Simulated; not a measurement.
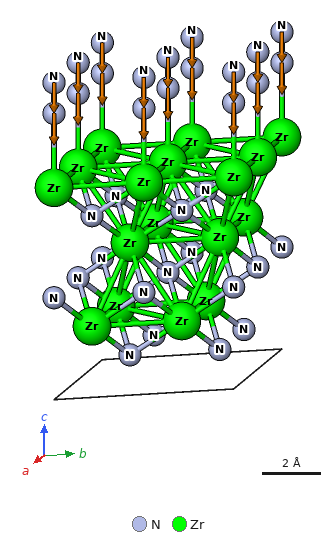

This is a constrained relaxation of a slab of composition Zr3N5 (cut from the Fm-3m phase). The starting structure is drawn; orange arrows show the displacements, 3 times their true length.

A ball-and-stick model of the 2 × 2 repeat of the cell, outlined in the plane, without the vacuum, seen slightly off an axis.

Case: N2 put at a top Zr site. The slab is the (1 1 1) face of ZrN with N2 on it. 3 atoms are held fixed.

Theory: DFT r2SCAN, scalar-relativistic, plane waves, PAW. Set-up: plane-wave cutoff 500 eV; k-point mesh 9 × 9 × 1; occupations gaussian; smearing width 0.1 eV; no spin polarisation; dipole correction; atoms relaxed in a fixed cell; force threshold 0.03 eV/Å; at most 70 steps.

Q: Describe the change and its energy.

A: After 4 geometry steps the energy has fallen by 0.371 eV per cell of the calculation. The largest force component left free by the constraints goes from 1.7 to 0.022 eV/Å. An N atom moves most: 0.39 Å along the normal (−c). By element the largest moves are N 0.39 Å, Zr 0.04 Å. The lattice vectors keep their values. Near-neighbour distances that change, for instance: N–Zr 2.660 → 2.232 Å, Zr–Zr 3.179 → 3.208 Å, N–Zr 2.280 → 2.305 Å, N–N 1.100 → 1.114 Å. The run may lie on a higher electronic state than the lowest, so the end point isn't shown to be the ground-state structure. The run took 83 s on 2 threads of Arm Neoverse V2, on a shared host, peak memory 0.98 GiB.

Limits of the set-up: the cell has an odd number of electrons but was run without spin polarisation; the periodic images lie only 3.2 Å apart, so the values are limited by the cell's size.
